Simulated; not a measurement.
Structure data:

```yaml
crystal:
  lattice:
    - [3.11025, 0.00000, 0.00000]
    - [-1.55512, 2.69355, 0.00000]
    - [0.00000, 0.00000, 5.41700]
  atoms:
    - { symbol: Mg, position: [0.00000, 0.00000, 0.00000] }
    - { symbol: F, position: [0.33333, 0.66667, 0.17388] }
    - { symbol: F, position: [0.66667, 0.33333, 0.82612] }
```

Before looking at a picture, describe the arrangement of atoms.

Answer. The material is MgF$_{2}$. The lattice is primitive hexagonal and the space group P-3m1 (No. 164). Prototype: cadmium iodide (CdI₂, 1T) type. Atoms per cell: 3 (1 Mg, 2 F). Mg is linked to six F in a distorted octahedral arrangement at 2.03 Å. F is linked to three Mg in a trigonal pyramidal arrangement at 2.03 Å. The bonds build MgF2 layers parallel to (001).

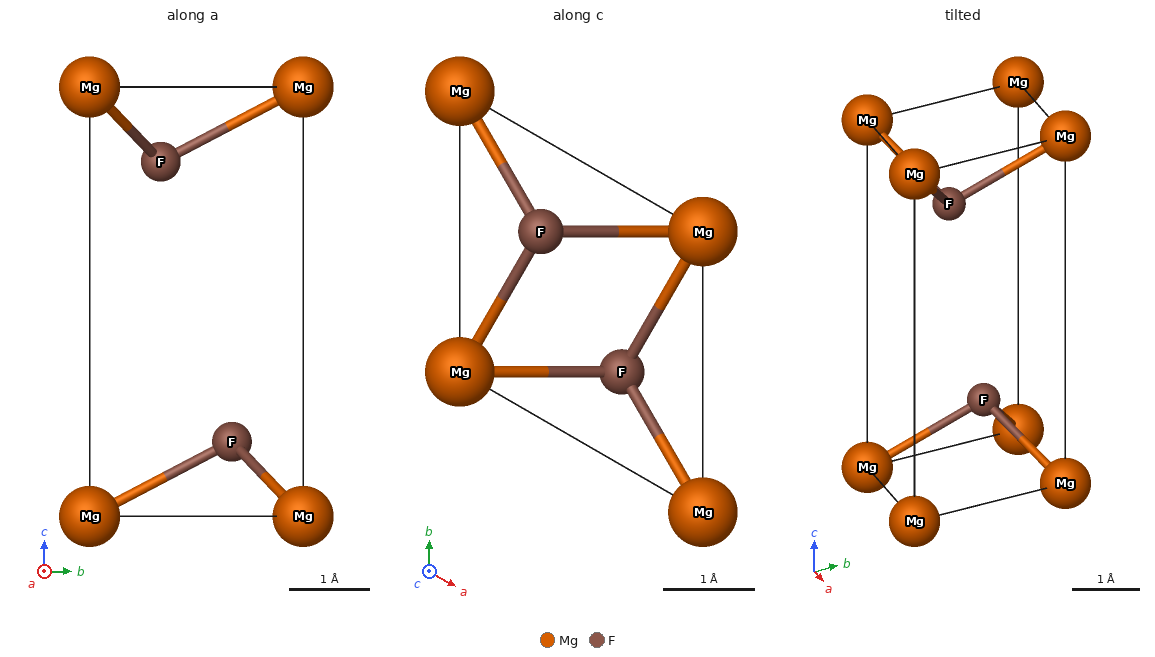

An orthographic ball-and-stick view of the structure, along the a axis, along the c axis and slightly off an axis. Lines trace the edges of the conventional unit cell.

Origin of the cell: a structure listed in the Materials Project, with elements exchanged, so it need not be a known form of the compound. The final geometry of a relaxation with DFT PBE, scalar-relativistic, plane waves, PAW is shown.

The PBE cell relaxation behind this (3 atoms in its input) took 2.9 s of wall time on one thread (processor not recorded). The program was a development build.
